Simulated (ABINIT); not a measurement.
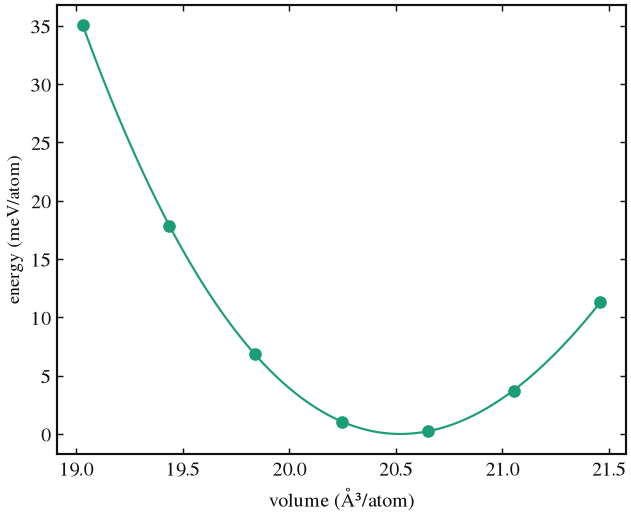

Plotted: energy against volume for AlP, space group F-43m (No. 216).

Structure:
```
P Al
1.0
     0.00000    2.72550    2.72550
     2.72550    0.00000    2.72550
     2.72550    2.72550    0.00000
P Al
1 1
Direct
  0.75000 0.75000 0.75000
  0.00000 0.00000 0.00000
```

Method: plane-wave DFT, no spin polarisation; energies at scaled volumes of the given cell, shape and fractions fixed, counted from the fit's minimum, third-order Birch-Murnaghan fit (ABINIT 10.8.3). Level: PBE0.

- k mesh: 6×6×6
- occupations: fixed
- potentials: SPMS NC PBE v1.0
- wave cutoff: 381 eV

This calculation gives: equilibrium volume 20.52 Å³/atom and bulk modulus 91.0 GPa.

Now the level changes from PBE0 to B3LYP. The second calculation uses occupations Fermi–Dirac. Predict the effect.

The equilibrium volume rises from 20.52 to 21.24 Å³/atom (+3.5 %) and the bulk modulus falls from 91.0 to 81.6 GPa (−10 %).

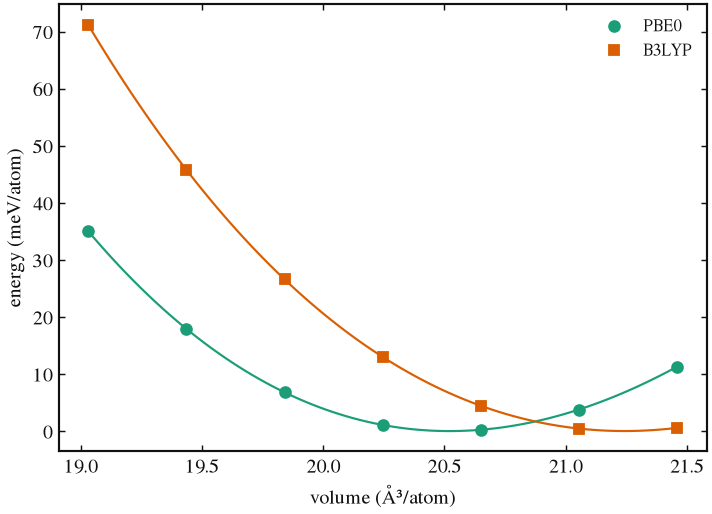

The two results together.

For both, limits of the calculation: coarse exchange mesh; pressures at fixed basis lie under the slope of the energies.

V0 and the bulk modulus come from third-order Birch–Murnaghan fits.

Wall time of the runs with 2 atoms in the input: PBE0 equation of state, 7.6 min; B3LYP equation of state, 7.6 min. They ran on 4 MPI ranks of Arm Neoverse V2. Launch command: `mpirun --bind-to none -np 4 abinit run.abi > log 2>&1`. The times give a sense of scale, and aren't a controlled comparison. The hosts were shared with other jobs, which can slow a run.
